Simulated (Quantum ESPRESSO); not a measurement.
Electronic-structure run of NaF (part 2 of 2)

The same run, continued: NaF (Fm-3m, 2 atoms in the cell); Kohn-Sham DFT of a periodic cell, PBEsol, PseudoDojo 0.4.1 SR PBEsol standard, no spin polarisation (Quantum ESPRESSO 7.5); cutoff 1197.3 eV, 10×10×10 k-mesh, fermi-dirac of 0.05 eV. The structure derives from an entry of the Crystallography Open Database.

**What the program printed, continued**
```
   -45.9456 -18.1561 -18.0683 -18.0683 -17.9202  -0.4730   0.4062   0.4062
    13.7742  13.9639  14.3513  20.4225  20.4225  24.7185

          k = 0.2828 0.1414 0.0000 (  2342 PWs)   bands (ev):

   -45.9558 -18.5839 -18.0393 -18.0235 -17.5209  -0.0221   0.6000   0.6674
     8.9915  15.9628  19.5269  20.6736  21.4922  24.9619

          k = 0.3536 0.2121-0.0707 (  2348 PWs)   bands (ev):

   -45.9523 -18.6627 -18.0509 -18.0277 -17.4080  -0.3093   0.4692   0.5961
    10.1098  14.9562  19.0000  20.7344  21.6210  24.5644

          k =-0.2828-0.4243 0.5657 (  2351 PWs)   bands (ev):

   -45.9494 -18.7171 -18.0559 -18.0344 -17.3270  -0.5186   0.3683   0.5339
    11.3139  13.9724  18.6238  20.3328  22.4018  24.1044

          k =-0.2121-0.3536 0.4950 (  2352 PWs)   bands (ev):

   -45.9483 -18.7361 -18.0566 -18.0381 -17.2979  -0.5943   0.3306   0.5096
    12.1023  13.2908  18.5015  20.1788  22.7495  23.8776

          k = 0.4243 0.1414-0.0000 (  2349 PWs)   bands (ev):

   -45.9510 -18.5686 -18.0568 -18.0432 -17.4987  -0.3003   0.4582   0.5316
    10.5063  14.8653  18.4944  19.9601  20.8869  26.1269

          k =-0.2121-0.4950 0.6364 (  2354 PWs)   bands (ev):

   -45.9484 -18.5834 -18.0709 -18.0533 -17.4544  -0.3880   0.2968   0.4666
    11.6542  14.2390  17.5904  19.5101  21.6098  25.6854

          k =-0.1414-0.4243 0.5657 (  2346 PWs)   bands (ev):

   -45.9470 -18.6060 -18.0851 -18.0554 -17.4087  -0.3937   0.1439   0.4424
    12.7197  13.5719  17.1054  19.2900  22.2307  25.0248

          k =-0.0707-0.3536 0.4950 (  2340 PWs)   bands (ev):

   -45.9474 -18.6330 -18.0892 -18.0469 -17.3806  -0.3756   0.1162   0.4678
    12.3247  13.9047  17.1372  19.5390  22.8900  23.9876

          k = 0.0000-0.2828 0.4243 (  2351 PWs)   bands (ev):

   -45.9494 -18.6557 -18.0756 -18.0354 -17.3806  -0.3691   0.2613   0.5288
    11.1998  14.4833  17.8247  20.1368  22.6560  23.7823

          k =-0.1414-0.5657 0.7071 (  2359 PWs)   bands (ev):

   -45.9471 -18.4216 -18.0807 -18.0711 -17.6145  -0.3949   0.3498   0.4048
    12.2563  14.1735  16.4041  19.5921  21.0110  26.0442

          k =-0.0707-0.4950 0.6364 (  2346 PWs)   bands (ev):

   -45.9460 -18.4328 -18.1181 -18.0732 -17.5587  -0.3177   0.1433   0.3751
    13.3169  13.8638  15.7553  18.9756  21.6196  26.6827

          k = 0.0000-0.4243 0.5657 (  2338 PWs)   bands (ev):

   -45.9461 -18.5217 -18.1182 -18.0627 -17.4656  -0.1356  -0.1309   0.4050
    13.2585  13.9055  15.9780  18.9340  22.1945  25.5895

          k =-0.7071 0.1414 0.0000 (  2354 PWs)   bands (ev):

   -45.9456 -18.2699 -18.1476 -18.0766 -17.7066  -0.3996   0.3099   0.3489
    13.7877  13.9387  14.7305  19.4765  21.0549  25.6949

          k =-0.1414-0.4243 0.7071 (  2358 PWs)   bands (ev):

   -45.9466 -18.5295 -18.0920 -18.0773 -17.4692  -0.2961   0.1228   0.3692
    12.7231  14.0365  16.6768  18.5023  22.8432  24.8750

          k =-0.0707-0.3536 0.6364 (  2338 PWs)   bands (ev):

   -45.9459 -18.5037 -18.1039 -18.0893 -17.4735  -0.1868  -0.0111   0.3241
    13.5081  13.7203  16.3082  18.0410  23.8056  24.1251

          k =-0.7071 0.2828 0.0000 (  2340 PWs)   bands (ev):

   -45.9455 -18.4251 -18.1255 -18.0984 -17.5320  -0.1981   0.0718   0.2574
    13.8263  13.8825  15.6571  17.9445  22.8719  25.6959

     the Fermi energy is     4.3164 ev

!    total energy              =    -140.60901851 Ry
     estimated scf accuracy    <          1.7E-11 Ry
     smearing contrib. (-TS)   =       0.00000000 Ry
     internal energy E=F+TS    =    -140.60901851 Ry

     The total energy is F=E-TS. E is the sum of the following terms:
     one-electron contribution =     -77.79888009 Ry
     hartree contribution      =      45.31111024 Ry
     xc contribution           =     -24.48634001 Ry
     ewald contribution        =     -83.63490864 Ry

     convergence has been achieved in   9 iterations

     Forces acting on atoms (cartesian axes, Ry/au):

     atom    1 type  1   force =     0.00000000   -0.00000000    0.00000000
     atom    2 type  2   force =     0.00000000    0.00000000    0.00000000

     Total force =     0.000000     Total SCF correction =     0.000000

     Computing stress (Cartesian axis) and pressure

          total   stress  (Ry/bohr**3)                   (kbar)     P=       -3.64
  -0.00002477  -0.00000000  -0.00000000           -3.64       -0.00       -0.00
  -0.00000000  -0.00002477   0.00000000           -0.00       -3.64        0.00
   0.00000000   0.00000000  -0.00002477            0.00        0.00       -3.64

=------------------------------------------------------------------------------=
   JOB DONE.
=------------------------------------------------------------------------------=
```

**File pp_density.out**
```
This program is part of the open-source Quantum ESPRESSO suite
     for quantum simulation of materials; please cite
         "P. Giannozzi et al., J. Phys.:Condens. Matter 21 395502 (2009);
         "P. Giannozzi et al., J. Phys.:Condens. Matter 29 465901 (2017);
         "P. Giannozzi et al., J. Chem. Phys. 152 154105 (2020);
          URL
     in publications or presentations arising from this work. More details at

     ./tmp/pwscf.save/

     IMPORTANT: XC functional enforced from input :
     Exchange-correlation= PBESOL
                           (   1   4  10   8   0   0   0)
     Any further DFT definition will be discarded
     Please, verify this is what you really want

     G-vector sticks info
     --------------------
     sticks:   dense  smooth     PW     G-vecs:    dense   smooth      PW
     Sum         931     931    283                18883    18883    3119

     Using Slab Decomposition

     Calling punch_plot, plot_num =   0
     Writing data to file  density.dat
     Reading data from file  density.dat

     Writing data to be plotted to file density.cube
     Plot Type: 3D                     Output format: Gaussian cube

=------------------------------------------------------------------------------=
   JOB DONE.
=------------------------------------------------------------------------------=
```

**File pp_potential.out**
```
This program is part of the open-source Quantum ESPRESSO suite
     for quantum simulation of materials; please cite
         "P. Giannozzi et al., J. Phys.:Condens. Matter 21 395502 (2009);
         "P. Giannozzi et al., J. Phys.:Condens. Matter 29 465901 (2017);
         "P. Giannozzi et al., J. Chem. Phys. 152 154105 (2020);
          URL
     in publications or presentations arising from this work. More details at

     ./tmp/pwscf.save/

     IMPORTANT: XC functional enforced from input :
     Exchange-correlation= PBESOL
                           (   1   4  10   8   0   0   0)
     Any further DFT definition will be discarded
     Please, verify this is what you really want

     G-vector sticks info
     --------------------
     sticks:   dense  smooth     PW     G-vecs:    dense   smooth      PW
     Sum         931     931    283                18883    18883    3119

     Using Slab Decomposition

     Calling punch_plot, plot_num =  11
     Writing data to file  potential.dat
     Reading data from file  potential.dat

     Writing data to be plotted to file potential.cube
     Plot Type: 3D                     Output format: Gaussian cube

=------------------------------------------------------------------------------=
   JOB DONE.
=------------------------------------------------------------------------------=
```

**File pp_elf.out**
```
This program is part of the open-source Quantum ESPRESSO suite
     for quantum simulation of materials; please cite
         "P. Giannozzi et al., J. Phys.:Condens. Matter 21 395502 (2009);
         "P. Giannozzi et al., J. Phys.:Condens. Matter 29 465901 (2017);
         "P. Giannozzi et al., J. Chem. Phys. 152 154105 (2020);
          URL
     in publications or presentations arising from this work. More details at

     ./tmp/pwscf.save/

     IMPORTANT: XC functional enforced from input :
     Exchange-correlation= PBESOL
                           (   1   4  10   8   0   0   0)
     Any further DFT definition will be discarded
     Please, verify this is what you really want

     G-vector sticks info
     --------------------
     sticks:   dense  smooth     PW     G-vecs:    dense   smooth      PW
     Sum         931     931    283                18883    18883    3119

     Using Slab Decomposition

     Calling punch_plot, plot_num =   8
     Message from routine do_elf_kin:
     elf/kin + US not fully implemented
     Writing data to file  elf.dat
     Reading data from file  elf.dat

     Writing data to be plotted to file elf.cube
     Plot Type: 3D                     Output format: Gaussian cube

=------------------------------------------------------------------------------=
   JOB DONE.
=------------------------------------------------------------------------------=
```

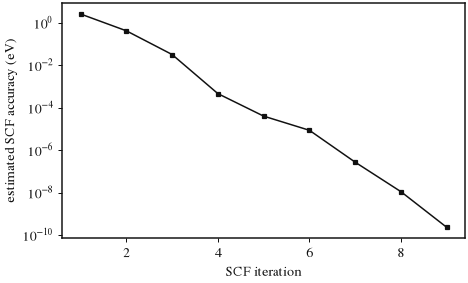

Figure 1. Convergence of the self-consistent field: estimated SCF accuracy against the iteration. The field takes 9 iterations in all.

This output came from the following input.

**The input**
```
&CONTROL
  calculation = 'scf'
  prefix = 'pwscf'
  outdir = './tmp'
  pseudo_dir = './pseudo'
  tprnfor = .true.
  tstress = .true.
  disk_io = 'low'
/
&SYSTEM
  ibrav = 0
  nat = 2
  ntyp = 2
  ecutwfc = 88
  nbnd = 14
  occupations = 'smearing'
  smearing = 'fd'
  degauss = 0.00367493
/
&ELECTRONS
  conv_thr = 4d-10
  electron_maxstep = 120
  mixing_beta = 0.5
/
ATOMIC_SPECIES
Na    22.9898 Na.upf
F     18.9984 F.upf
CELL_PARAMETERS bohr
   0.0000000000    4.3841646091    4.3841646091
   4.3841646091    0.0000000000    4.3841646091
   4.3841646091    4.3841646091    0.0000000000
ATOMIC_POSITIONS bohr
Na     0.0000000000    0.0000000000    0.0000000000
F      4.3841646091    4.3841646091    4.3841646091
K_POINTS automatic
10 10 10 0 0 0
```

**File pp_density.in**
```
&INPUTPP
  prefix = 'pwscf'
  outdir = './tmp'
  filplot = 'density.dat'
  plot_num = 0
/
&PLOT
  nfile = 1
  filepp(1) = 'density.dat'
  iflag = 3
  output_format = 6
  fileout = 'density.cube'
/
```

**File pp_potential.in**
```
&INPUTPP
  prefix = 'pwscf'
  outdir = './tmp'
  filplot = 'potential.dat'
  plot_num = 11
/
&PLOT
  nfile = 1
  filepp(1) = 'potential.dat'
  iflag = 3
  output_format = 6
  fileout = 'potential.cube'
/
```

**File pp_elf.in**
```
&INPUTPP
  prefix = 'pwscf'
  outdir = './tmp'
  filplot = 'elf.dat'
  plot_num = 8
/
&PLOT
  nfile = 1
  filepp(1) = 'elf.dat'
  iflag = 3
  output_format = 6
  fileout = 'elf.cube'
/
```

**File bands.in**
```
&CONTROL
  calculation = 'bands'
  prefix = 'pwscf'
  outdir = './tmp'
  pseudo_dir = './pseudo'
  disk_io = 'low'
  verbosity = 'high'
/
&SYSTEM
  ibrav = 0
  nat = 2
  ntyp = 2
  ecutwfc = 88
  nbnd = 14
  occupations = 'smearing'
  smearing = 'fd'
  degauss = 0.00367493
/
&ELECTRONS
  conv_thr = 1d-08
  electron_maxstep = 120
  mixing_beta = 0.5
  diago_full_acc = .true.
/
ATOMIC_SPECIES
Na    22.9898 Na.upf
F     18.9984 F.upf
CELL_PARAMETERS bohr
   0.0000000000    4.3841646091    4.3841646091
   4.3841646091    0.0000000000    4.3841646091
   4.3841646091    4.3841646091    0.0000000000
ATOMIC_POSITIONS bohr
Na     0.0000000000    0.0000000000    0.0000000000
F      4.3841646091    4.3841646091    4.3841646091
K_POINTS crystal
60
 0.0000000000  0.0000000000  0.0000000000 1
 0.0625000000  0.0000000000  0.0625000000 1
 0.1250000000  0.0000000000  0.1250000000 1
 0.1875000000  0.0000000000  0.1875000000 1
 0.2500000000  0.0000000000  0.2500000000 1
 0.3125000000  0.0000000000  0.3125000000 1
 0.3750000000  0.0000000000  0.3750000000 1
 0.4375000000  0.0000000000  0.4375000000 1
 0.5000000000  0.0000000000  0.5000000000 1
 0.5000000000  0.0625000000  0.5625000000 1
 0.5000000000  0.1250000000  0.6250000000 1
 0.5000000000  0.1875000000  0.6875000000 1
 0.5000000000  0.2500000000  0.7500000000 1
 0.4375000000  0.3125000000  0.7500000000 1
 0.3750000000  0.3750000000  0.7500000000 1
 0.3375000000  0.3375000000  0.6750000000 1
 0.3000000000  0.3000000000  0.6000000000 1
 0.2625000000  0.2625000000  0.5250000000 1
 0.2250000000  0.2250000000  0.4500000000 1
 0.1875000000  0.1875000000  0.3750000000 1
 0.1500000000  0.1500000000  0.3000000000 1
 0.1125000000  0.1125000000  0.2250000000 1
 0.0750000000  0.0750000000  0.1500000000 1
 0.0375000000  0.0375000000  0.0750000000 1
 0.0000000000  0.0000000000  0.0000000000 1
 0.0625000000  0.0625000000  0.0625000000 1
 0.1250000000  0.1250000000  0.1250000000 1
 0.1875000000  0.1875000000  0.1875000000 1
 0.2500000000  0.2500000000  0.2500000000 1
 0.3125000000  0.3125000000  0.3125000000 1
 0.3750000000  0.3750000000  0.3750000000 1
 0.4375000000  0.4375000000  0.4375000000 1
 0.5000000000  0.5000000000  0.5000000000 1
 0.5250000000  0.4500000000  0.5250000000 1
 0.5500000000  0.4000000000  0.5500000000 1
 0.5750000000  0.3500000000  0.5750000000 1
 0.6000000000  0.3000000000  0.6000000000 1
 0.6250000000  0.2500000000  0.6250000000 1
 0.5833333333  0.2500000000  0.6666666667 1
 0.5416666667  0.2500000000  0.7083333333 1
 0.5000000000  0.2500000000  0.7500000000 1
 0.5000000000  0.2857142857  0.7142857143 1
 0.5000000000  0.3214285714  0.6785714286 1
 0.5000000000  0.3571428571  0.6428571429 1
 0.5000000000  0.3928571429  0.6071428571 1
 0.5000000000  0.4285714286  0.5714285714 1
 0.5000000000  0.4642857143  0.5357142857 1
 0.5000000000  0.5000000000  0.5000000000 1
 0.4821428571  0.4821428571  0.5357142857 1
 0.4642857143  0.4642857143  0.5714285714 1
 0.4464285714  0.4464285714  0.6071428571 1
 0.4285714286  0.4285714286  0.6428571429 1
 0.4107142857  0.4107142857  0.6785714286 1
 0.3928571429  0.3928571429  0.7142857143 1
 0.3750000000  0.3750000000  0.7500000000 1
 0.6250000000  0.2500000000  0.6250000000 1
 0.5937500000  0.1875000000  0.5937500000 1
 0.5625000000  0.1250000000  0.5625000000 1
 0.5312500000  0.0625000000  0.5312500000 1
 0.5000000000  0.0000000000  0.5000000000 1
```

Launch command:
```bash
OMP_NUM_THREADS=1 pw.x -in pw.in > pw.out
OMP_NUM_THREADS=1 pp.x -in pp_density.in > pp_density.out
OMP_NUM_THREADS=1 pp.x -in pp_potential.in > pp_potential.out
OMP_NUM_THREADS=1 pp.x -in pp_elf.in > pp_elf.out
OMP_NUM_THREADS=1 pw.x -in bands.in > bands.out
```

**Results in brief**

- outcome: converged
- space group (tolerance 0.01 Å): Fm-3m (225)
- electrons treated: 16
- free energy: −1913.0832 eV
- Fermi energy: 4.316 eV
- gap on the k-point mesh: 6.18 eV
- gap on the band path: 6.18 eV
- pressure: −0.36 GPa
- largest force (length of the vector): under 0.001 eV/Å
- hardware: 1 thread of Arm Neoverse V1, 24 GiB of memory available, shared host
- wall time: 38 s
- peak memory: 0.1 GiB
